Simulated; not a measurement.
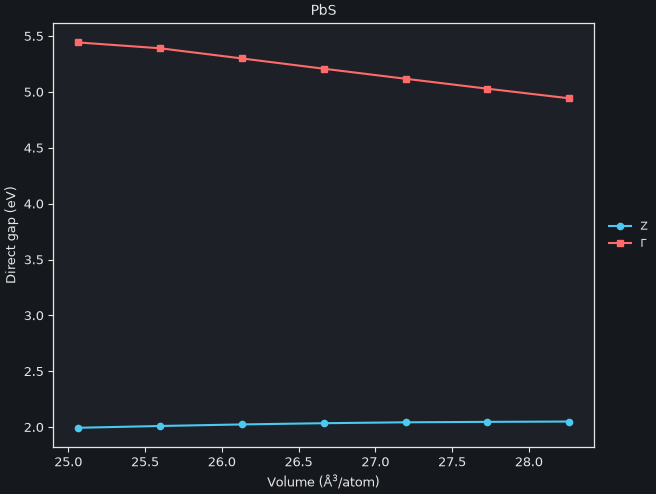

Direct gap at each named k point. In reduced coordinates of the cell that was run, Z is (0, 0, 0.5).

System: PbS, space group Cmcm, 4 atoms in the primitive cell. The cell is scaled at fixed shape and fractional positions. At 26.66 Å³/atom, a = 6.34 Å, b = 6.34 Å, c = 4.28 Å, α = 90.00°, β = 90.00°, γ = 141.71°. Level of theory: exchange-only PBE, built-in PAW, no spin polarisation, no spin-orbit coupling, 7×7×6 k mesh, 420 eV cutoff, Fermi-Dirac smearing of 0.05 eV.

Q: How does each gap move from 25.06 Å³/atom to 28.26 Å³/atom?

A: Z rises by 0.06 eV and Γ falls by 0.50 eV.

Q: What are the deformation potentials dE/d ln V?

A: Straight lines against ln V have slopes of +0.5 eV at Z and −4.3 eV at Γ.

The values:
```csv
volume,Z (eV),Γ (eV),pressure (GPa)
25.06 Å³/atom,1.99,5.44,15.4
25.60 Å³/atom,2.01,5.39,13.5
26.13 Å³/atom,2.02,5.30,11.8
26.66 Å³/atom,2.03,5.21,10.3
27.20 Å³/atom,2.04,5.12,8.9
27.73 Å³/atom,2.05,5.03,7.6
28.26 Å³/atom,2.05,4.94,6.4
```

The smallest gap over all k points computed is 1.20, 1.25, 1.29, 1.32, 1.35, 1.36 and 1.37 eV in turn; it lies up to 0.79 eV under the lowest value plotted. Spin-orbit coupling is left out, which matters for Pb. The PAW data sets were made with another functional. The usual form of PbS is rocksalt. A mesh with an odd division misses points of the zone boundary, where a smaller gap can lie.

Cost: 7 timed runs behind this (inputs of 4 atoms) needed 3.2 to 5.4 s of wall time each (median 4 s), on 2 threads of AMD EPYC 7B13 (Zen 3). Launch command: `dft run input.yaml --threads 2 --pin off --max-ram 5120MiB --backend cpu --events-out ev --progress --plain --runs-dir out`. The hosts were shared with other jobs. The program was a development build.
